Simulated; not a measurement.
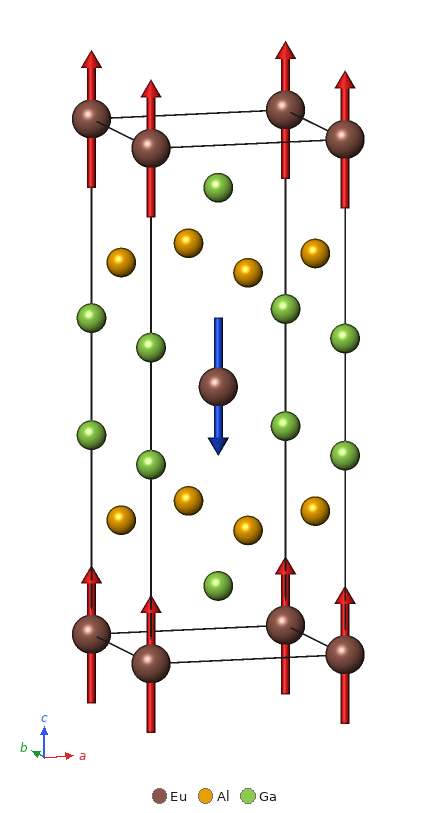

The image is a spheres-only drawing of a crystal, viewed slightly off an axis. Atoms at the boundary of the cell (the run's own, in a reduced setting) (the box) are drawn once for each face, edge or corner they touch. Arrows are the site magnetic moments above 0.25 μB; longer means larger, and red and blue are up and down (without spin-orbit coupling the axis itself is arbitrary).

This is the state reached for EuAl2Ga2. Computed with DFT PBE, scalar-relativistic, plane waves, PAW. Settings: plane waves up to 420 eV, k-points about 0.16 Å⁻¹ apart, Gaussian smearing of 0.05 eV, collinear spins.

**Describe the spin arrangement.**

Antiferromagnetic (within this cell). Site moments: 1 Eu +6.8 μB and 1 Eu −6.8 μB. The net spin moment of the whole cell is 0.0 μB.

Origin of the cell: a structure listed in the Materials Project. Earlier steps of the study, as a rule a relaxation of our own, may have changed the cell and positions, so they can lie some per cent off the listed ones. An electronic-structure calculation with the program was run on it.

Run time: the PBE single point behind this (10 atoms in its input) took 21 s on 4 threads of Intel Xeon 6975P-C (Granite Rapids), with a peak memory of 1.4 GiB. Command: `dft run input.yaml --threads 4 --pin off --max-ram 7168MiB --backend cpu --events-out ev --progress --plain --runs-dir out`. The host was shared, and the program was a development build.
